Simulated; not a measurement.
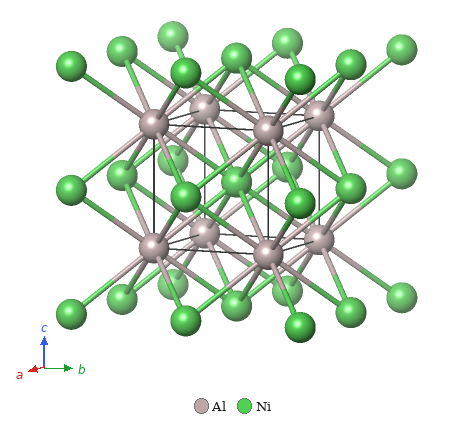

Drawn in the ball-and-stick manner and seen slightly off an axis. Atoms at the boundary of the unit cell (the box) are drawn once for each face, edge or corner they touch. The first bonded neighbours in the surrounding cells are also shown.

AlNi, a = 2.894 Å, b = 2.894 Å, c = 2.890 Å, α = 90.00°, β = 90.00°, γ = 90.00°. Within 0.01 Å the space group is Pm-3m (No. 221), primitive cubic: caesium chloride (CsCl, B2) type. The structure comes from a structure listed in the Materials Project. Earlier steps of the study may have refined or changed the cell and positions. It was run through an electronic-structure code as a DFT input.

This one geometry was computed with an electronic-structure code (DFT, plane waves, PAW) at three levels of theory: PBE, LDA and r2SCAN.

Which level gives the highest pressure at this volume, and what does that say about its equilibrium volume?

Highest: PBE (0.0 GPa), which points to the largest equilibrium volume. Lowest, with the smallest volume: LDA (-10.3 GPa). Levels within 0.5 GPa of each other can't be told apart.

How does the band gap change with the level of theory?

All levels give a metal.

Collect the results in a table.

| level | cutoff (eV) | k-mesh of the run's cell | gap (eV) | pressure (GPa) |
| --- | --- | --- | --- | --- |
| PBE | 420 | 20×20×18 | metal | 0.0 |
| LDA | 420 | 20×20×18 | metal | -10.3 |
| r2SCAN | 500 | 20×20×18 | metal | -5.1 |

Gaps are taken on the k-mesh, the band path or extra points of each run.

Wall-clock times with 2 atoms in the input: PBE single point, 44 s; LDA single point, 53 s; r2SCAN single point, 81 s. They ran on one thread of Intel Xeon at 2.7 GHz. Launch command: `dft run input.yaml --threads 1 --pin off --max-ram 2560MiB --backend cpu --events-out ev --progress --plain --runs-dir out`. This isn't a like-for-like benchmark. The hosts were shared with other jobs. The program was a development build.
